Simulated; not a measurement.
TaW

```xyz
16
Lattice="6.4806 0.0000 0.0000 0.0000 6.4806 0.0000 0.0000 0.0000 6.4806" Properties=species:S:1:pos:R:3 pbc="T T T"
Ta    1.6202    4.8605    1.6202
Ta    4.8605    4.8605    4.8605
Ta    4.8605    1.6202    1.6202
Ta    1.6202    1.6202    4.8605
Ta    0.0000    3.2403    0.0000
Ta    3.2403    3.2403    3.2403
Ta    3.2403    0.0000    0.0000
Ta    0.0000    0.0000    3.2403
W     4.8605    4.8605    1.6202
W     1.6202    4.8605    4.8605
W     1.6202    1.6202    1.6202
W     4.8605    1.6202    4.8605
W     3.2403    3.2403    0.0000
W     0.0000    3.2403    3.2403
W     0.0000    0.0000    0.0000
W     3.2403    0.0000    3.2403
```

Space group Fd-3m; a cell that goes back to a database of computed crystals (as listed there, or changed since), not necessarily the ambient phase.

Method: DFT PBE, scalar-relativistic, plane waves, PAW.

Q: What will maps of the valence pseudo-density and electron localisation function show?

A: Ta–W (2.81 Å): ρ at the midpoint is about 0.36 e/Å³; the ELF is about 0.35 at the midpoint.
W–W (2.81 Å): the density is about 0.38 e/Å³ at the midpoint; the ELF is about 0.40 at the midpoint.
Ta–Ta (2.81 Å): the density is about 0.32 e/Å³ at the midpoint; the ELF is about 0.30 at the midpoint; no localised pair shows between them.

Q: Does the calculation give a band gap?

A: It is gapless in this calculation (a metal or semimetal).

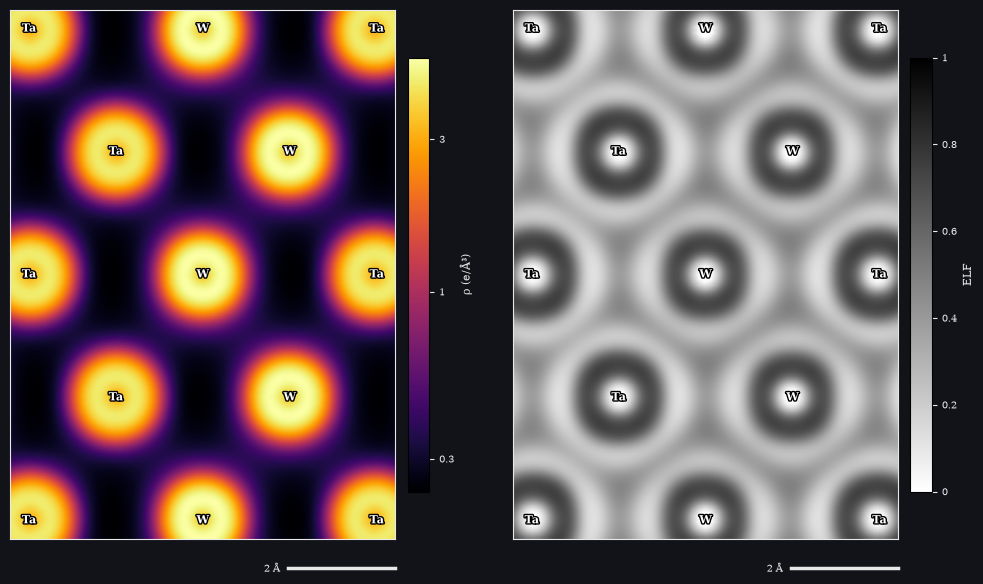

Computed valence pseudo-density and electron localisation function on the (101) plane of the conventional cell, in this order. 

The density is the valence pseudo-density of a PAW calculation; it isn't the true density close to the nuclei.

Time and hardware: the PBE cell relaxation behind this (4 atoms in its input) needed 20 s on one thread of Intel Xeon 6975P-C (Granite Rapids), with a peak memory of 0.5 GiB. Launch command: `dft run input.yaml --threads 1 --pin off --max-ram 2560MiB --backend cpu --events-out ev --progress --plain --runs-dir out`. The host was shared with other jobs. The program was a development build.
